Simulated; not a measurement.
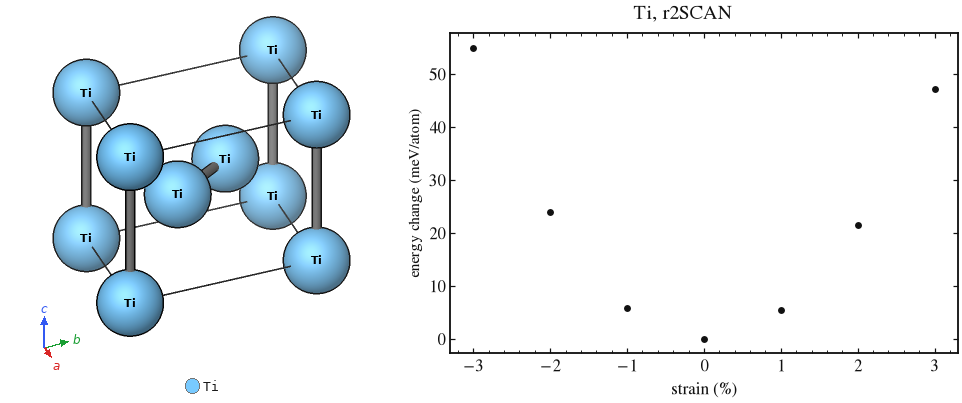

The figure shows the energy change against strain for Ti, space group P6/mmm (No. 191). The cell is drawn beside the plot.

The given structure:
```
CELL_PARAMETERS angstrom
4.56802 0.00000 0.00000
-2.28401 3.95602 0.00000
0.00000 0.00000 2.82456
ATOMIC_POSITIONS crystal
Ti 0.00000 0.00000 0.00000
Ti 0.33333 0.66667 0.50000
Ti 0.66667 0.33333 0.50000
```

Method: energy, stress and cell of a relaxed crystal along a series of strains, atoms and what the cell freedom names relaxed within the symmetry; stress is positive in compression; plane waves with PAW datasets, Γ-centred k mesh; energies extrapolated to zero smearing. Level: r2SCAN, no spin polarisation.

| setting | value |
| --- | --- |
| wave cutoff | 500 eV |
| k mesh | 12×12×18 |
| occupations | Gaussian |
| smearing width | 0.1 eV |
| strain kind | isotropic |
| cell freedom | cell held, all vectors scaled |

From this curve and the settings, what does the calculation give for the stress xx and stress zz at the same points?

The stress xx falls from 12.25 GPa at strain −3 % to −8.77 GPa at 3 %, and changes sign near 0 %. The stress zz falls from 13.44 GPa at strain −3 % to −9.39 GPa at 3 %, and changes sign near 0 %.

```
strain (%)  stress xx (GPa)  stress zz (GPa)
        -3            12.25            13.44
        -2             7.72             8.44
        -1             3.65             3.97
         0             0.00            -0.01
         1            -3.27            -3.54
         2            -6.18            -6.66
         3            -8.77            -9.39
```

Caveats: lies under the reference phase in this functional.

Cost: 7 timed runs behind this (r2SCAN single point; inputs of 3 atoms) took 32 to 67 s of wall time each (median 50 s), on one thread of Arm Neoverse V1 or Intel Xeon at 2.5 GHz (Skylake/Cascade Lake). Launch command: `dft run input.yaml --threads 1 --pin off --max-ram 2560MiB --backend cpu --events-out ev --progress --plain --runs-dir out`. The hosts were shared with other jobs. The program was a development build.
